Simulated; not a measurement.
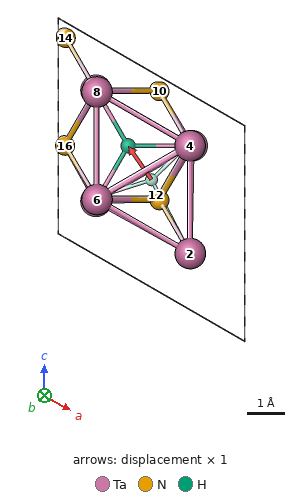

This is a relaxation of a defect cell of composition Ta8HN8. The starting structure is drawn faded, the final one solid; red arrows show the displacements, at their true length.

The picture is a ball-and-stick view of the cell of the calculation, reduced to other axes (origin shifted), seen along the b axis. Lengths and directions refer to the drawn axes.

Case: H interstitial, charge +0, atoms relaxed.

Theory: DFT PBE, scalar-relativistic, plane waves, PAW. (plane-wave cutoff 420 eV; k-point mesh 4 × 5 × 5; occupations gaussian; smearing width 0.1 eV; mesh shifted by (0.5, 0, 0); no spin polarisation; atoms relaxed in a fixed cell; force threshold 0.02 eV/Å; at most 60 steps)

Which element moves most?

Hydrogen: up to 1.13 Å, against 0.11 Å for tantalum.

What did the optimiser do to the structure, and how much energy did it gain?

Over 7 geometry steps the energy falls by 3.715 eV per cell of the calculation. Largest force component: 5.7 eV/Å at the start, 0.0033 eV/Å at the end. The largest move is that of the H atom, 1.13 Å along [−1 0 1]. Largest moves by element: H 1.13 Å, Ta 0.11 Å, N 0.09 Å. The lattice vectors keep their values. Among the contacts that change: H–Ta 2.212 → 3.407 Å, H–Ta 2.902 → 1.755 Å, H–Ta 1.420 → 1.755 Å, H–Ta 1.610 → 1.755 Å. New near contacts form, among them: H–Ta (2.90 → 1.76 Å). Among the angles between lasting bonds that change: Ta–H–Ta 153.5° → 120.0°. The run took 2.8 min on 4 threads of Oxide Virtual Turin-like Processor (Zen 5) (shared host), peak memory 1 GiB.

Limits of the set-up: the cell has an odd number of electrons but was run without spin polarisation; the periodic images lie only 5.8 Å apart, so the values are limited by the cell's size.
